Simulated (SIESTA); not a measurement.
System: HfO₂, space group P4_2/nmc (No. 137).

Starting cell:
```xyz
6
Lattice="3.5580 0.0000 0.0000 0.0000 3.5580 0.0000 0.0000 0.0000 5.1719" Properties=species:S:1:pos:R:3 pbc="T T T"
Hf    0.0000    0.0000    0.0000
Hf    1.7790    1.7790    2.5859
O     0.0000    1.7790    1.0199
O     1.7790    0.0000    1.5660
O     1.7790    0.0000    4.1519
O     0.0000    1.7790    3.6059
```

How it was computed, with SIESTA 5.4.2: DFT in numerical atomic orbitals with pseudopotentials, no spin polarisation; energies at scaled volumes of the given cell, shape and fractions fixed, counted from the fit's minimum, third-order Birch-Murnaghan fit. Level: LDA.

k mesh 6×6×4; occupations Fermi–Dirac; smearing width 0.05 eV; potentials PseudoDojo 0.4 standard, converted to PSML, two zetas on semicore shells; program settings basis DZP, mesh cutoff 800 Ry.

Predict the energy and pressure against volume. The volume takes the values 10.26, 10.48, 10.69, 10.91, 11.13, 11.35, 11.57 Å³/atom.

A third-order Birch–Murnaghan fit gives V0 = 10.77 Å³/atom, B0 = 270 GPa and B′ = 4.2. The energy is 22.55 meV/atom at volume 10.26 Å³/atom and 43.73 meV/atom at 11.57 Å³/atom; the lowest computed point is at volume 10.69 Å³/atom (0.48 meV/atom), and no other minimum shows. The pressure falls from 14.67 GPa at volume 10.26 Å³/atom to −16.55 GPa at 11.57 Å³/atom, and changes sign near 10.78 Å³/atom.

```
volume (Å³/atom)  energy (meV/atom)  pressure (GPa)
           10.26              22.55           14.67
           10.48               7.21            7.99
           10.69               0.48            2.02
           10.91               1.50           -3.39
           11.13               9.51           -8.26
           11.35              23.80          -12.62
           11.57              43.73          -16.55
```

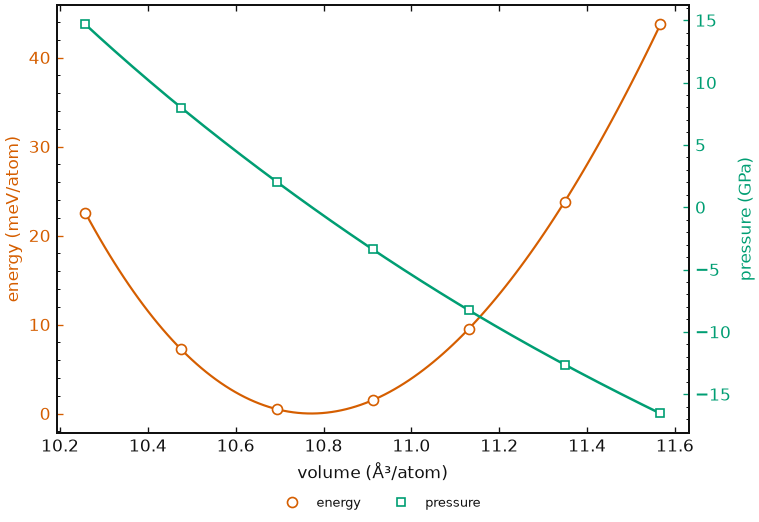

Note: mulliken charges mean little with such far-reaching orbitals; short basis over semicore shells; the atomic fractions, and in a volume scan the shape, are frozen while scaling, which makes layered, chain and framework solids too stiff.

Run time: a run of the LDA equation of state behind this (6 atoms in its input) took 31 min of wall time on one thread of Intel Xeon at 2.5 GHz (Skylake/Cascade Lake). The host was shared with other jobs.
